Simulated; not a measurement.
System: rocksalt SrO, space group Fm-3m (No. 225), 2 atoms in the primitive cell; unstrained, cubic a = 5.133 Å. The cell is strained along z by the value listed, with the other lengths fixed. The atoms keep their fractional positions. PBE, built-in PAW, no spin polarisation, no spin-orbit coupling, 9×9×9 k mesh, 420 eV cutoff.

At 0 % the lowest conduction level lies 4.05 eV (Γ) above the valence top at Γ.

### How does this level move from −4 % to +4 %?

Γ falls by 0.48 eV.

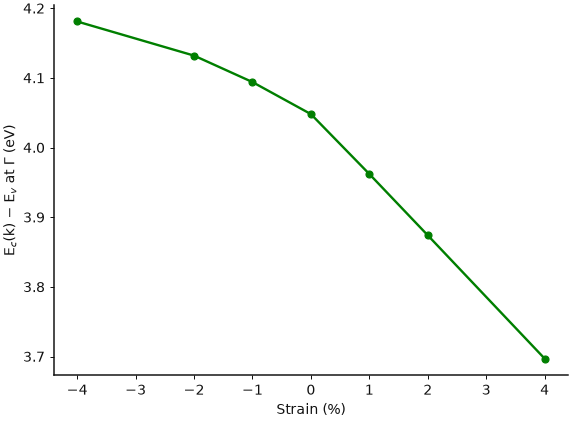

Lowest conduction level at Γ, counted from the valence-band top at Γ.

| strain | Γ (eV) | gap on the mesh (eV) |
| --- | --- | --- |
| −4 % | 4.18 | 3.13 |
| −2 % | 4.13 | 3.26 |
| −1 % | 4.09 | 3.32 |
| 0 % | 4.05 | 3.37 |
| +1 % | 3.96 | 3.35 |
| +2 % | 3.87 | 3.33 |
| +4 % | 3.70 | 3.31 |

The smallest gap over all k points computed is 3.13, 3.26, 3.32, 3.37, 3.35, 3.33 and 3.31 eV in turn; it lies up to 1.06 eV under the lowest value plotted. The strain splits the threefold valence top at Γ, and levels count from its highest part. LDA, GGA and most meta-GGA functionals understate gaps. A mesh with an odd division misses points of the zone boundary, where a smaller gap can lie.

Time and hardware: 7 timed runs behind this (PBE single point; inputs of 2 atoms) needed 0.83 to 1.7 s of wall time each (median 1 s), on 2 threads of various Arm Neoverse and Intel Xeon processors. The hosts were shared, so the times are rough. The program was a development build.
